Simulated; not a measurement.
# Single-point calculation of Ti6CO (part 2 of 2)

Continued. System: Ti6CO (slab, 8 atoms in the cell). Method: DFT, PBE, dispersion d3bj, plane waves, PAW, PAW set soft_1, no spin polarisation; cutoff 420 eV, 6×6×1 k-mesh, Gaussian smearing of 0.1 eV. The structure derives from an entry of the Crystallography Open Database. Some settings of this run were made unusual or wrong on purpose.

Geometry of the input (Å; fractional positions):
```
4.5190  0.0000  0.0000
-2.2595  3.9135  0.0000
0.0000  0.0000  22.8377
Ti 0.6667  0.3333  0.1751
Ti 0.3333  0.6667  0.2155
Ti 0.0000  0.0000  0.2559
Ti 0.6667  0.3333  0.2941
Ti 0.3333  0.6667  0.3250
Ti 0.0000  0.0000  0.3717
O  0.2222  0.6667  0.5118
C  0.2222  0.6667  0.5621
```

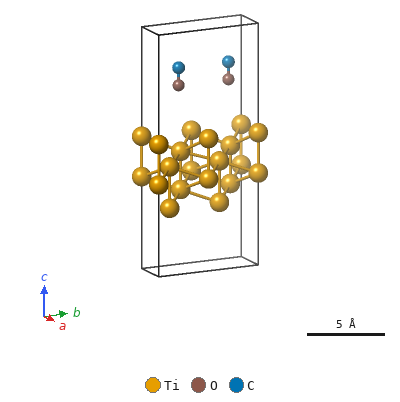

Figure 1. The structure as given in the input (ball-and-stick view of the 1 × 2 repeat of the cell, with the vacuum cut short, seen slightly off an axis). An atom can appear more than once, as a periodic image.

### The program's output, continued
```
SCF iter   1: F=—  HF=-15822.819361 eV  |F-HF|=—  |Δ(HF+E_count)|=         —  Δρ=7.12e-2  dr2=1.07e2  ethr=3.10e-3  p=0.000 e·Å  D=9.99e-7 V/Å  ΔV_dip=-0.00 eV  dr2_dipole=4.00e-2  V_vac-E_F(+/−)=8.31/8.31 eV  ⟨swp⟩=8.7  Hψ=5026  notcnv=0
efield: sawtooth ramp at fractional position 0.8486 (placed from the atoms, in the widest stretch of the axis that holds none; the zero of the levels goes with the place), width 0.0400; the density the first Hamiltonian is built on has a dipole p = 0.000 e·Å; the dipole correction subtracts the counter field D = 9.99e-7 V/Å, which shifts the + side's vacuum level by -0.00 eV against the − side's; the planar-averaged density in the ramp window peaks in size at 2.5e-6 e/Å³
preconditioner: auto → LDOS  [metal: Δε(μ)=0.056 eV  Ē_g=3.917 eV  σ=0.100 eV  W_gap=0.30  n_scr=68 (ndim 8)  ℏωp=10.5 eV  f_vac=0.539  D(μ)=13.96/eV (n_scr^D=96)  β→1.0]
SCF iter   2: F=—  HF=-15820.252264 eV  |F-HF|=—  |Δ(HF+E_count)|=    2.57e0  Δρ=7.86e-2  dr2=3.31e2  ethr=3.10e-3  p=0.192 e·Å  D=8.60e-2 V/Å  ΔV_dip=-1.96 eV  dr2_dipole=1.17e2  V_vac-E_F(+/−)=0.40/2.37 eV  ⟨swp⟩=14.2  Hψ=8703  notcnv=0  defer=48  recentre
SCF iter   3: F=—  HF=-15814.045483 eV  |F-HF|=—  |Δ(HF+E_count)|=    6.21e0  Δρ=4.13e-2  dr2=3.20e1  ethr=3.10e-3  p=0.016 e·Å  D=7.33e-3 V/Å  ΔV_dip=-0.17 eV  dr2_dipole=2.65e-3  V_vac-E_F(+/−)=5.98/6.14 eV  ⟨swp⟩=8.9  Hψ=4535  notcnv=0  defer=20
SCF iter   4: F=—  HF=-15819.360019 eV  |F-HF|=—  |Δ(HF+E_count)|=    5.31e0  Δρ=7.61e-2  dr2=1.34e2  ethr=3.10e-3  p=-0.889 e·Å  D=-3.98e-1 V/Å  ΔV_dip=9.10 eV  dr2_dipole=7.72e1  V_vac-E_F(+/−)=11.83/2.73 eV  ⟨swp⟩=7.1  Hψ=2478  notcnv=0  defer=44  recentre
SCF iter   5: F=—  HF=-15812.320094 eV  |F-HF|=—  |Δ(HF+E_count)|=    7.04e0  Δρ=1.96e-2  dr2=4.36e0  ethr=3.10e-3  p=-0.261 e·Å  D=-1.17e-1 V/Å  ΔV_dip=2.67 eV  dr2_dipole=1.81e-1  V_vac-E_F(+/−)=6.82/4.14 eV  ⟨swp⟩=4.0  Hψ=2207  notcnv=0  defer=25
SCF iter   6: F=—  HF=-15812.076000 eV  |F-HF|=—  |Δ(HF+E_count)|=   2.44e-1  Δρ=1.12e-2  dr2=2.33e0  ethr=3.10e-3  p=-0.321 e·Å  D=-1.44e-1 V/Å  ΔV_dip=3.28 eV  dr2_dipole=2.97e-1  V_vac-E_F(+/−)=7.09/3.81 eV  ⟨swp⟩=2.0  Hψ=1282  notcnv=0  defer=25
SCF iter   7: F=—  HF=-15811.973760 eV  |F-HF|=—  |Δ(HF+E_count)|=   1.02e-1  Δρ=4.92e-3  dr2=4.66e-1  ethr=2.84e-3  p=-0.338 e·Å  D=-1.51e-1 V/Å  ΔV_dip=3.46 eV  dr2_dipole=3.32e-1  V_vac-E_F(+/−)=6.71/3.26 eV  ⟨swp⟩=2.4  Hψ=1287  notcnv=0  defer=25
SCF iter   8: F=—  HF=-15811.922461 eV  |F-HF|=—  |Δ(HF+E_count)|=   5.13e-2  Δρ=3.08e-3  dr2=3.23e-1  ethr=5.69e-4  p=-0.265 e·Å  D=-1.19e-1 V/Å  ΔV_dip=2.71 eV  dr2_dipole=1.15e-1  V_vac-E_F(+/−)=6.12/3.41 eV  ⟨swp⟩=2.1  Hψ=1600  notcnv=0  defer=25
SCF iter   9: F=—  HF=-15811.866405 eV  |F-HF|=—  |Δ(HF+E_count)|=   5.61e-2  Δρ=2.11e-3  dr2=1.97e-1  ethr=3.94e-4  p=-0.214 e·Å  D=-9.59e-2 V/Å  ΔV_dip=2.19 eV  dr2_dipole=8.92e-2  V_vac-E_F(+/−)=5.61/3.42 eV  ⟨swp⟩=2.0  Hψ=1049  notcnv=0  defer=25
SCF iter  10: F=—  HF=-15811.779349 eV  |F-HF|=—  |Δ(HF+E_count)|=   8.71e-2  Δρ=1.56e-3  dr2=3.91e-2  ethr=2.40e-4  p=-0.081 e·Å  D=-3.62e-2 V/Å  ΔV_dip=0.83 eV  dr2_dipole=6.36e-3  V_vac-E_F(+/−)=4.24/3.42 eV  ⟨swp⟩=4.4  Hψ=1833  notcnv=0  defer=40
SCF iter  11: F=—  HF=-15811.772033 eV  |F-HF|=—  |Δ(HF+E_count)|=   7.32e-3  Δρ=1.26e-3  dr2=4.76e-2  ethr=4.77e-5  p=0.041 e·Å  D=1.85e-2 V/Å  ΔV_dip=-0.42 eV  dr2_dipole=3.30e-2  V_vac-E_F(+/−)=3.11/3.53 eV  ⟨swp⟩=5.8  Hψ=2223  notcnv=0  defer=22
SCF iter  12: F=—  HF=-15811.765245 eV  |F-HF|=—  |Δ(HF+E_count)|=   6.79e-3  Δρ=5.43e-4  dr2=3.34e-3  ethr=4.77e-5  p=-0.002 e·Å  D=-8.67e-4 V/Å  ΔV_dip=0.02 eV  dr2_dipole=5.19e-4  V_vac-E_F(+/−)=3.51/3.49 eV  ⟨swp⟩=2.8  Hψ=1525  notcnv=0  defer=20
SCF iter  13: F=—  HF=-15811.765169 eV  |F-HF|=—  |Δ(HF+E_count)|=   7.53e-5  Δρ=1.75e-4  dr2=4.19e-4  ethr=4.07e-6  p=-0.003 e·Å  D=-1.13e-3 V/Å  ΔV_dip=0.03 eV  dr2_dipole=2.26e-4  V_vac-E_F(+/−)=3.50/3.47 eV  ⟨swp⟩=2.0  Hψ=1194  notcnv=0  defer=19
SCF iter  14: F=—  HF=-15811.765140 eV  |F-HF|=—  |Δ(HF+E_count)|=   2.90e-5  Δρ=6.05e-5  dr2=4.92e-5  ethr=5.12e-7  p=-0.005 e·Å  D=-2.42e-3 V/Å  ΔV_dip=0.06 eV  dr2_dipole=1.68e-5  V_vac-E_F(+/−)=3.52/3.46 eV  ⟨swp⟩=2.1  Hψ=1304  notcnv=0  defer=19
SCF iter  15: F=—  HF=-15811.765121 eV  |F-HF|=—  |Δ(HF+E_count)|=   1.96e-5  Δρ=2.21e-5  dr2=4.73e-6  ethr=6.00e-8  p=-0.008 e·Å  D=-3.45e-3 V/Å  ΔV_dip=0.08 eV  dr2_dipole=6.45e-7  V_vac-E_F(+/−)=3.54/3.46 eV  ⟨swp⟩=2.9  Hψ=1372  notcnv=0  defer=19
SCF iter  16: F=—  HF=-15811.765303 eV  |F-HF|=—  |Δ(HF+E_count)|=   1.83e-4  Δρ=1.57e-5  dr2=2.16e-6  ethr=5.77e-9  p=-0.008 e·Å  D=-3.51e-3 V/Å  ΔV_dip=0.08 eV  dr2_dipole=6.93e-7  V_vac-E_F(+/−)=3.54/3.46 eV  ⟨swp⟩=2.2  Hψ=1364  notcnv=0  defer=19
SCF iter  17: F=—  HF=-15811.765303 eV  |F-HF|=—  |Δ(HF+E_count)|=   2.35e-8  Δρ=5.60e-6  dr2=5.13e-7  ethr=2.63e-9  p=-0.008 e·Å  D=-3.48e-3 V/Å  ΔV_dip=0.08 eV  dr2_dipole=2.30e-7  V_vac-E_F(+/−)=3.54/3.46 eV  ⟨swp⟩=2.0  Hψ=1131  notcnv=0  defer=19
SCF iter  18: F=—  HF=-15811.765303 eV  |F-HF|=—  |Δ(HF+E_count)|=   1.20e-7  Δρ=2.00e-6  dr2=7.16e-8  ethr=6.26e-10  p=-0.008 e·Å  D=-3.41e-3 V/Å  ΔV_dip=0.08 eV  dr2_dipole=3.29e-8  V_vac-E_F(+/−)=3.54/3.46 eV  ⟨swp⟩=2.0  Hψ=1316  notcnv=0  defer=19
SCF iter  19: F=—  HF=-15811.765303 eV  |F-HF|=—  |Δ(HF+E_count)|=  5.42e-10  Δρ=7.75e-7  dr2=4.96e-9  ethr=8.73e-11  p=-0.008 e·Å  D=-3.38e-3 V/Å  ΔV_dip=0.08 eV  dr2_dipole=1.79e-9  V_vac-E_F(+/−)=3.54/3.46 eV  ⟨swp⟩=2.2  Hψ=1331  notcnv=0  defer=19
SCF iter  20: F=—  HF=-15811.765303 eV  |F-HF|=—  |Δ(HF+E_count)|=   8.60e-9  Δρ=3.08e-7  dr2=5.79e-10  ethr=6.05e-12  p=-0.008 e·Å  D=-3.38e-3 V/Å  ΔV_dip=0.08 eV  dr2_dipole=1.98e-11  V_vac-E_F(+/−)=3.54/3.46 eV  ⟨swp⟩=2.5  Hψ=1368  notcnv=0  defer=19
SCF iter  21: F=—  HF=-15811.765303 eV  |F-HF|=—  |Δ(HF+E_count)|=   1.11e-9  Δρ=8.71e-8  dr2=5.09e-11  ethr=7.06e-13 (applied; sched 1.00e-12)  p=-0.008 e·Å  D=-3.38e-3 V/Å  ΔV_dip=0.08 eV  dr2_dipole=3.99e-12  V_vac-E_F(+/−)=3.54/3.46 eV  ⟨swp⟩=2.3  Hψ=1352  notcnv=0  defer=21
SCF iter  22: F=—  HF=-15811.765303 eV  |F-HF|=—  |Δ(HF+E_count)|=  3.64e-12  Δρ=2.59e-8  dr2=5.52e-12  ethr=6.21e-14 (applied; sched 1.00e-12)  p=-0.008 e·Å  D=-3.38e-3 V/Å  ΔV_dip=0.08 eV  dr2_dipole=9.29e-13  V_vac-E_F(+/−)=3.54/3.46 eV  ⟨swp⟩=2.9  Hψ=1351  notcnv=0  defer=23
SCF iter  23: F=—  HF=-15811.765303 eV  |F-HF|=—  |Δ(HF+E_count)|=  1.82e-12  Δρ=1.76e-8  dr2=2.39e-12  ethr=6.73e-15 (applied; sched 1.00e-12)  p=-0.008 e·Å  D=-3.38e-3 V/Å  ΔV_dip=0.08 eV  dr2_dipole=8.04e-14  V_vac-E_F(+/−)=3.54/3.46 eV  ⟨swp⟩=2.5  Hψ=1401  notcnv=0  defer=23
SCF iter  24: F=—  HF=-15811.765303 eV  |F-HF|=—  |Δ(HF+E_count)|=  1.82e-11  Δρ=3.38e-9  dr2=1.13e-13  ethr=2.91e-15 (applied; sched 1.00e-12)  p=-0.008 e·Å  D=-3.38e-3 V/Å  ΔV_dip=0.08 eV  dr2_dipole=1.98e-14  V_vac-E_F(+/−)=3.54/3.46 eV  ⟨swp⟩=2.1  Hψ=1330  notcnv=0  defer=23
SCF iter  25: F=—  HF=-15811.765303 eV  |F-HF|=—  |Δ(HF+E_count)|=  9.09e-12  Δρ=1.47e-9  dr2=1.78e-14  ethr=1.38e-16 (applied; sched 1.00e-12)  p=-0.008 e·Å  D=-3.38e-3 V/Å  ΔV_dip=0.08 eV  dr2_dipole=3.90e-16  V_vac-E_F(+/−)=3.54/3.46 eV  ⟨swp⟩=3.1  Hψ=1737  notcnv=0  defer=23
SCF iter  26: F=—  HF=-15811.765303 eV  |F-HF|=—  |Δ(HF+E_count)|=  7.28e-12  Δρ=6.18e-10  dr2=2.04e-15  ethr=2.17e-17 (applied; sched 1.00e-12)  p=-0.008 e·Å  D=-3.38e-3 V/Å  ΔV_dip=0.08 eV  dr2_dipole=1.21e-17  V_vac-E_F(+/−)=3.54/3.46 eV  ⟨swp⟩=2.5  Hψ=1429  notcnv=0  defer=23
SCF iter  27: F=—  HF=-15811.765303 eV  |F-HF|=—  |Δ(HF+E_count)|=  2.55e-11  Δρ=2.75e-10  dr2=5.25e-16  ethr=2.49e-18 (applied; sched 1.00e-12)  p=-0.008 e·Å  D=-3.38e-3 V/Å  ΔV_dip=0.08 eV  dr2_dipole=1.01e-17  V_vac-E_F(+/−)=3.54/3.46 eV  ⟨swp⟩=2.6  Hψ=1614  notcnv=0  defer=23
SCF iter  28: F=—  HF=-15811.765303 eV  |F-HF|=—  |Δ(HF+E_count)|=  2.18e-11  Δρ=3.16e-10  dr2=4.64e-16  ethr=9.19e-19 (applied; sched 1.00e-12)  p=-0.008 e·Å  D=-3.38e-3 V/Å  ΔV_dip=0.08 eV  dr2_dipole=1.95e-17  V_vac-E_F(+/−)=3.54/3.46 eV  ⟨swp⟩=2.0  Hψ=1358  notcnv=0  defer=23
SCF iter  29: F=—  HF=-15811.765303 eV  |F-HF|=—  |Δ(HF+E_count)|=  1.82e-12  Δρ=6.96e-11  dr2=3.40e-17  ethr=9.19e-19 (applied; sched 1.00e-12)  p=-0.008 e·Å  D=-3.38e-3 V/Å  ΔV_dip=0.08 eV  dr2_dipole=9.14e-20  V_vac-E_F(+/−)=3.54/3.46 eV  ⟨swp⟩=2.0  Hψ=1077  notcnv=0  defer=23
SCF iter  30: F=—  HF=-15811.765303 eV  |F-HF|=—  |Δ(HF+E_count)|=  5.46e-12  Δρ=2.34e-11  dr2=4.57e-18  ethr=9.19e-19 (applied; sched 1.00e-12)  p=-0.008 e·Å  D=-3.38e-3 V/Å  ΔV_dip=0.08 eV  dr2_dipole=3.32e-19  V_vac-E_F(+/−)=3.54/3.46 eV  ⟨swp⟩=1.1  Hψ=978  notcnv=0  defer=23
SCF iter  31: F=—  HF=-15811.765303 eV  |F-HF|=—  |Δ(HF+E_count)|=  1.82e-12  Δρ=1.04e-11  dr2=6.04e-19  ethr=9.19e-19 (applied; sched 1.00e-12)  p=-0.008 e·Å  D=-3.38e-3 V/Å  ΔV_dip=0.08 eV  dr2_dipole=1.67e-20  V_vac-E_F(+/−)=3.54/3.46 eV  ⟨swp⟩=1.0  Hψ=977  notcnv=0  defer=23
SCF iter  32: F=—  HF=-15811.765303 eV  |F-HF|=—  |Δ(HF+E_count)|=  2.18e-11  Δρ=7.10e-12  dr2=2.20e-19  ethr=9.19e-19 (applied; sched 1.00e-12)  p=-0.008 e·Å  D=-3.38e-3 V/Å  ΔV_dip=0.08 eV  dr2_dipole=9.48e-21  V_vac-E_F(+/−)=3.54/3.46 eV  ⟨swp⟩=1.0  Hψ=977  notcnv=0  defer=23
SCF iter  33: F=—  HF=-15811.765303 eV  |F-HF|=—  |Δ(HF+E_count)|=  5.46e-12  Δρ=4.23e-12  dr2=7.87e-20  ethr=9.19e-19 (applied; sched 1.00e-12)  p=-0.008 e·Å  D=-3.38e-3 V/Å  ΔV_dip=0.08 eV  dr2_dipole=4.27e-21  V_vac-E_F(+/−)=3.54/3.46 eV  ⟨swp⟩=1.0  Hψ=977  notcnv=0  defer=23
SCF iter  34: F=—  HF=-15811.765303 eV  |F-HF|=—  |Δ(HF+E_count)|=  1.64e-11  Δρ=3.28e-12  dr2=3.81e-20  ethr=9.19e-19 (applied; sched 1.00e-12)  p=-0.008 e·Å  D=-3.38e-3 V/Å  ΔV_dip=0.08 eV  dr2_dipole=4.86e-22  V_vac-E_F(+/−)=3.54/3.46 eV  ⟨swp⟩=1.1  Hψ=978  notcnv=0  defer=23
SCF iter  35: F=—  HF=-15811.765303 eV  |F-HF|=—  |Δ(HF+E_count)|=  7.28e-12  Δρ=3.15e-12  dr2=3.15e-20  ethr=9.19e-19 (applied; sched 1.00e-12)  p=-0.008 e·Å  D=-3.38e-3 V/Å  ΔV_dip=0.08 eV  dr2_dipole=1.55e-21  V_vac-E_F(+/−)=3.54/3.46 eV  ⟨swp⟩=1.1  Hψ=980  notcnv=0  defer=23
SCF iter  36: F=—  HF=-15811.765303 eV  |F-HF|=—  |Δ(HF+E_count)|=  2.00e-11  Δρ=2.41e-12  dr2=1.84e-20  ethr=9.19e-19 (applied; sched 1.00e-12)  p=-0.008 e·Å  D=-3.38e-3 V/Å  ΔV_dip=0.08 eV  dr2_dipole=3.15e-22  V_vac-E_F(+/−)=3.54/3.46 eV  ⟨swp⟩=1.0  Hψ=977  notcnv=0  defer=23
SCF iter  37: F=—  HF=-15811.765303 eV  |F-HF|=—  |Δ(HF+E_count)|=  3.64e-12  Δρ=3.05e-12  dr2=2.67e-20  ethr=9.19e-19 (applied; sched 1.00e-12)  p=-0.008 e·Å  D=-3.38e-3 V/Å  ΔV_dip=0.08 eV  dr2_dipole=1.20e-21  V_vac-E_F(+/−)=3.54/3.46 eV  ⟨swp⟩=1.1  Hψ=978  notcnv=0  defer=23
SCF iter  38: F=-15811.765303 eV  HF=-15811.765303 eV  |F-HF|=4.55e-11  |Δ(HF+E_count)|=  1.09e-11  Δρ=1.74e-12  dr2=9.19e-21  ethr=1.00e-12  p=-0.008 e·Å  D=-3.38e-3 V/Å  ΔV_dip=0.08 eV  dr2_dipole=3.50e-22  V_vac-E_F(+/−)=3.54/3.46 eV  ⟨swp⟩=14.7  Hψ=3408  notcnv=0
SCF 1 converged in 38 iterations: F = -15811.765303 eV  dr2 = 9.19e-21
  greatest PAW one-centre occupation: 0.999 electrons in one spin orbital (limit 2), on the Ti atom at site 2 (counted from 0), in its partial waves of l = 0
```

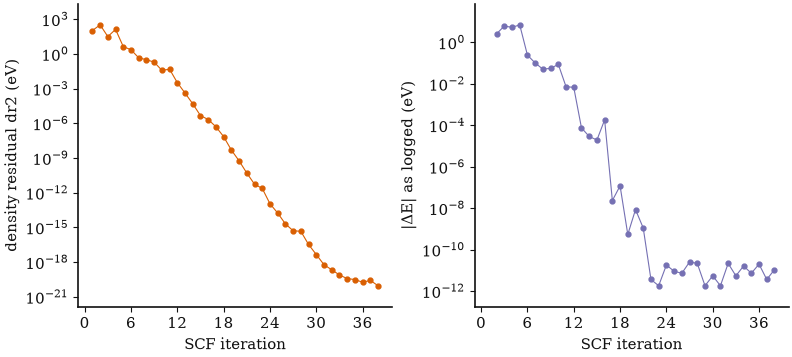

Figure 2. Convergence of the self-consistent field: density residual dr2 and size of the energy change against the SCF iteration. The residual falls unevenly and jumps up by a factor of two or more 2 times on the way down.

```
SCF converged after 38 iterations
Free energy (F): -15811.765303 eV
Harris-Foulkes:  -15811.765303 eV  (|F-HF|=4.55e-11)
Internal energy: -15811.702092 eV  (E = F + TS)
E sigma→0 (E₀):  -15811.733697 eV
Entropy (-TS):   -0.063211 eV (-7.901 meV/atom)
Fermi energy:    1.448976 eV
Dipole field:    D = -0.003375 V/Å  (p = -0.007534 e·Å, saw-weighted, corrected)
Work function:   Φ+ = 3.5370 eV   Φ− = 3.4599 eV
Levels:          The Fermi level and band energies are counted from a zero that moves with the ramp; work functions are not
--- Per-component energies (eV) ---
  E_band       = -1888.427041
  E_kinetic    = 1934.188904
  E_local      = -63700.440085  (includes V_loc(G=0)·N_el)
  E_nonlocal   = 447.671106
  E_hartree    = 30770.336073
  E_xc         = -806.782068
  E_vxc        = -1009.851089  (∫ρ·V_xc dr)
  E_paw        = -6518.879119  (= ΣΔE_a)
  E_vpaw       = -1100.262827  (= ΣTr[D̂ρ^β])
  E_aug_tail   = 0.000310  (compensation charges beyond the density's cutoff)
  E_efield     = 0.000013  (sawtooth field / dipole correction)
  E_vefield    = -0.405507  (∫n·V_field dr)
  E_ewald      = 22064.560410
  E_disp       = -2.357636  (pairwise vdW)
  E_smearing   = -0.063211  (= −TS)
  E_closure    = 0.000000  (closes the sum)
  Σ components = -15811.765303   (vs F -15811.765303, Δ=0.00e0)
--- Forces (eV/Å), atoms counted from 1 ---
  atom   1  Ti    -0.00262056    -0.00005484     0.02440942
  atom   2  Ti     0.00603373     0.00007851     0.47727442
  atom   3  Ti    -0.00239072     0.00042677    -0.45060935
  atom   4  Ti    -0.00371328    -0.00013761    -0.01698331
  atom   5  Ti     0.00337503     0.00031992     0.00053973
  atom   6  Ti     0.01366001    -0.00523950    -0.04659653
  atom   7  O     -0.02428583     0.00693863     1.45644504
  atom   8  C      0.00994165    -0.00233187    -1.44447927
  max |Σ_I F_I| component: 1.57e-7 eV/Å
--- Band table (eV; the first three rows and the last of 20) ---
  k-point 0: bands = ["-55.5159", "-55.5131", "-54.9071", "-54.7734", "-54.6897", "-54.5978", "-31.8967", "-31.8610", "-31.8073", "-31.8067", "-31.7918", "-31.7911", "-31.3476", "-31.3475", "-31.3030", "-31.2030", "-31.2029", "-31.0525", "-31.0351", "-30.8808", "-30.8807", "-30.7581", "-30.7579", "-30.6590", "-24.5196", "-9.6318", "-7.1010", "-7.0881", "-4.6718", "-3.6656", "-1.7264", "-0.4318", "-0.4316", "0.1830", "0.5170", "0.5176", "0.7079", "1.0249", "1.0252", "1.2482", "1.2486", "1.3475", "1.4925", "1.4931", "2.0285", "2.1104", "2.2995", "2.2998", "2.6043", "2.6225"]
  k-point 1: bands = ["-55.5149", "-55.5126", "-54.8958", "-54.7769", "-54.6956", "-54.6017", "-31.9006", "-31.8664", "-31.8150", "-31.8073", "-31.7961", "-31.7924", "-31.3828", "-31.3790", "-31.2901", "-31.1575", "-31.1454", "-31.0633", "-31.0298", "-30.8771", "-30.8670", "-30.7991", "-30.7584", "-30.6565", "-24.5185", "-9.6262", "-7.1328", "-7.1004", "-4.6243", "-3.3496", "-1.5067", "-0.3715", "-0.2600", "0.0513", "0.2417", "0.5808", "0.6159", "0.9556", "1.0709", "1.2480", "1.3611", "1.3908", "1.6202", "1.6998", "2.0627", "2.1818", "2.2565", "2.4164", "2.5831", "2.6364"]
  k-point 2: bands = ["-55.5130", "-55.5116", "-54.8670", "-54.7886", "-54.7087", "-54.6093", "-31.9097", "-31.8766", "-31.8319", "-31.8049", "-31.8036", "-31.7920", "-31.4243", "-31.4097", "-31.2306", "-31.1299", "-31.0961", "-31.0901", "-30.9609", "-30.9222", "-30.8676", "-30.8245", "-30.7609", "-30.6502", "-24.5164", "-9.6150", "-7.2001", "-7.1165", "-4.5313", "-2.4784", "-0.9707", "-0.4096", "-0.2995", "-0.0059", "0.1987", "0.5506", "0.7161", "0.7781", "1.0889", "1.2692", "1.3607", "1.5521", "1.8095", "1.9077", "2.0885", "2.1992", "2.2666", "2.2692", "2.5219", "2.7000"]
  k-point 19: bands = ["-55.5120", "-55.5112", "-54.8440", "-54.8024", "-54.7160", "-54.6130", "-31.9146", "-31.8810", "-31.8409", "-31.8092", "-31.8009", "-31.7903", "-31.4389", "-31.4105", "-31.1894", "-31.1414", "-31.0968", "-31.0719", "-31.0133", "-30.8650", "-30.8611", "-30.8521", "-30.7632", "-30.6458", "-24.5153", "-9.6092", "-7.2371", "-7.1201", "-4.4851", "-1.3643", "-1.2565", "-0.6098", "-0.5291", "0.0659", "0.4844", "0.6527", "0.8176", "1.0510", "1.1071", "1.1687", "1.3270", "1.5008", "1.5522", "1.8937", "1.9207", "2.0950", "2.1861", "2.4214", "2.4891", "2.5556"]
```

### Outcome

- outcome: converged
- electrons treated: 82
- free energy: −15811.7653 eV
- Fermi energy: 1.449 eV
- gap on the k-point mesh: none (metallic)
- largest force (length of the vector): 1.457 eV/Å
- wall time: 36 s
- peak memory: 0.69 GiB

A setting was made wrong on purpose: an extremely tight threshold (`scf.convergence.dr2_threshold`). The threshold was met all the same, at the cost of more iterations.

Hardware used for the timed run behind this: one thread of AMD EPYC 9R45 (Zen 5). The host was shared with other jobs. The program was a development build.
